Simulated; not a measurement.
System: HfS₃ (a slab or sheet, periodic in two directions).

The given structure:
```
CELL_PARAMETERS angstrom
3.58126 0.00000 0.00000
0.00000 5.06957 0.00000
0.00000 0.00000 37.79791
ATOMIC_POSITIONS crystal
S 0.25000 0.63037 0.42228
S 0.25000 0.21636 0.42228
Hf 0.75000 0.42337 0.46345
S 0.75000 0.92337 0.48728
S 0.25000 0.42338 0.51272
Hf 0.25000 0.92338 0.53655
S 0.75000 0.13039 0.57772
S 0.75000 0.71638 0.57772
```

One of the inputs:
```
crystal:
  lattice:
    - [3.5812588009, 0.0, 0.0]
    - [0.0, 5.069570649, 0.0]
    - [0.0, 0.0, 37.797912402]
  atoms:
    - { symbol: S, position: [0.25, 0.6303663216, 0.4222768146] }
    - { symbol: S, position: [0.25, 0.2163563286, 0.4222790699] }
    - { symbol: Hf, position: [0.75, 0.4233694067, 0.46344996] }
    - { symbol: S, position: [0.75, 0.9233728531, 0.4872849672] }
    - { symbol: S, position: [0.25, 0.4233762103, 0.5127150328] }
    - { symbol: Hf, position: [0.25, 0.9233796567, 0.53655004] }
    - { symbol: S, position: [0.75, 0.1303927348, 0.5777209301] }
    - { symbol: S, position: [0.75, 0.7163827418, 0.5777231854] }
  periodic: [true, true, false]
basis:
  ecutwfc: 420
kpoints:
  mp_grid: { grid: [8, 6, 1] }
  band_path:
    path:
      - [0, 0, 0]
      - [0.5, 0, 0]
      - [0.5, 0.5, 0]
      - [0, 0.5, 0]
      - [0, 0, 0]
      - [0.5, 0.5, 0]
    npoints: 8
hamiltonian:
  xc: pbe
  dispersion: d3bj
scf:
  occupations: { method: gaussian, width: 0.02 }
output:
  forces: true
  stress: true
  eigenvalues: true
  write_density: true
  write_potential: true
  elf: true
  volumetric_format: npy
efield:
  axis: 3
  amplitude: -0.2
```

Launched with:
```bash
dft run input.yaml --threads 2 --pin off --max-ram 5120MiB --backend cpu --events-out ev --progress --plain --runs-dir out
```

Computed with an electronic-structure code: a free-standing sheet in an external electric field along +c, atoms held, the sheet is isolated along c, plane waves with PAW datasets, Γ-centred k mesh. Level: PBE with D3(BJ), no spin polarisation.

- wave cutoff: 420 eV
- k mesh: 8×6×1
- occupations: Gaussian
- smearing width: 0.02 eV
- cell kind: slab
- boundary: isolated

What does the calculation give for the energy change against field along the normal? The field along the normal takes the values −0.20, 0.00, 0.10, 0.20, 0.35 V/Å.

A parabola through the points at small field, E = −pF − αF²/2, gives a polarisability α of 0.74 e·Å²/V per cell and a dipole p of 0.000 e·Å, zero within the fit. Among the computed points the energy change is highest at 0.00 V/Å and falls on both sides, to −14.77 meV/cell at −0.20 V/Å and −45.23 meV/cell at 0.35 V/Å, as the field polarises the system.

```csv
field along the normal (V/Å),energy change (meV/cell)
-0.20,-14.77
0.00,0.00
0.10,-3.69
0.20,-14.77
0.35,-45.23
```

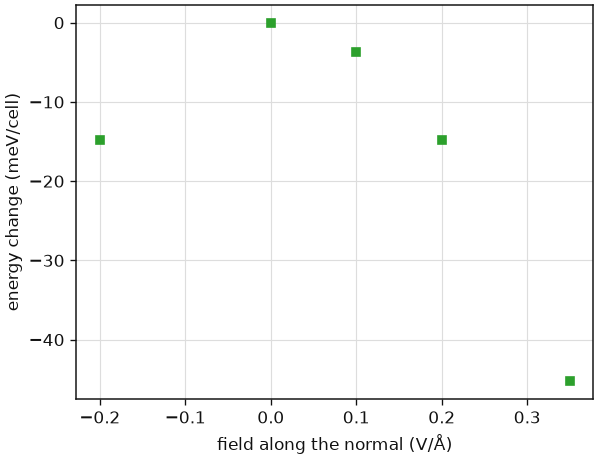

Keep in mind: xc potential rough in thin density.

Time and hardware: 4 timed runs behind this (PBE+D3(BJ) single point; inputs of 8 atoms) took 80 to 86 s of wall time each, on 2 threads of Intel Xeon Platinum 8488C (Sapphire Rapids). The hosts were shared, so the times are rough. The program was a development build.
